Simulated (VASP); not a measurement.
The compound is LaTe (space group Fm-3m, No. 225), taken as coordinates from a relaxation with VASP Kohn-Sham DFT of a periodic cell, PBE, VASP PAW PBE potentials, recommended in VASP 6.6.1.

```xyz
8
Lattice="6.4854 0.0000 0.0000 0.0000 6.4854 0.0000 0.0000 0.0000 6.4854" Properties=species:S:1:pos:R:3 pbc="T T T"
La    0.0000    0.0000    0.0000
Te    0.0000    0.0000    3.2427
La    0.0000    3.2427    3.2427
Te    0.0000    3.2427    0.0000
La    3.2427    0.0000    3.2427
Te    3.2427    0.0000    0.0000
La    3.2427    3.2427    0.0000
Te    3.2427    3.2427    3.2427
```

Describe how the polyhedra about La are linked (bonds: La–Te below 3.6 Å).

La: LaTe6 octahedron, sharing corners with six neighbours and edges with twelve neighbours.

They form a three-dimensional framework of corner- and edge-sharing octahedra.

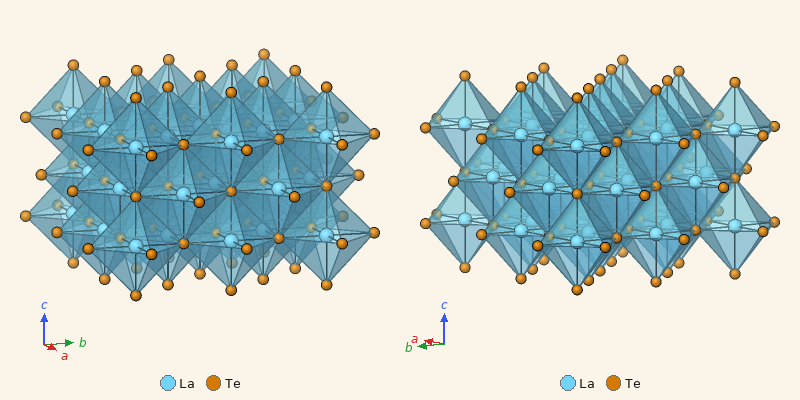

Polyhedra are drawn about La (bonds: La–Te below 3.6 Å); other atoms are plain spheres. Two views of the same piece.

Time and hardware: the PBE cell relaxation behind this (2 atoms in its input) took 3.4 min (wall time) on one MPI rank of Intel Xeon Platinum 8175M (Skylake/Cascade Lake). Launch command: `mpirun -np 1 vasp_std > vasp.out`. The host was shared with other jobs.
